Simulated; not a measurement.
Scan of the k-point mesh.
System: Ni3Sn (Fm-3m, 4 atoms in the cell).
Method: DFT PBE, scalar-relativistic, plane waves, PAW; cutoff 420 eV, Gaussian smearing of 0.1 eV, no spin polarisation.
ΔE is the free energy less its value at the densest setting, 18×18×18.
Dashed lines or grey bands mark the tolerance: 1 meV/atom.
On logarithmic panels, open markers lie below the reference value and filled ones above.
Values: 1×1×1, 2×2×2, 4×4×4, 6×6×6, 8×8×8, 10×10×10, 12×12×12, 14×14×14, 16×16×16 and 18×18×18.

How do the results converge (to 1 meV/atom)?

The free energy is within 1 meV/atom of the densest setting's value from 10×10×10 on. It is off by 2900 meV/atom at 1×1×1, 5.1 meV/atom at 4×4×4 and 2 meV/atom at 8×8×8. The system is metallic at this level.

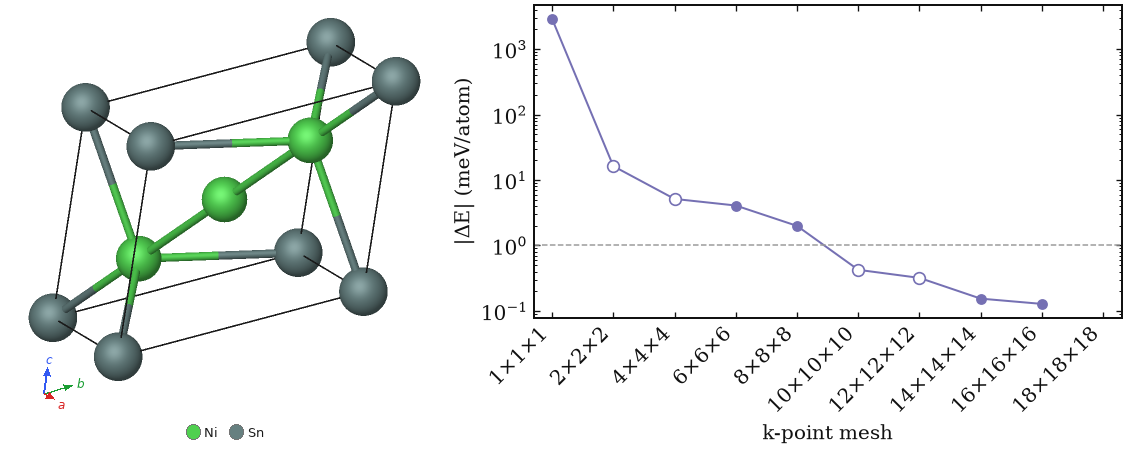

Beside the plot: the structure.

Run times: 10 timed runs behind this (PBE single point; inputs of 4 atoms) needed 0.63 to 17 s of wall time each (median 3.4 s), on one thread of Intel Xeon Platinum 8375C (Ice Lake). The hosts were shared, so the times are rough. The program was a development build.
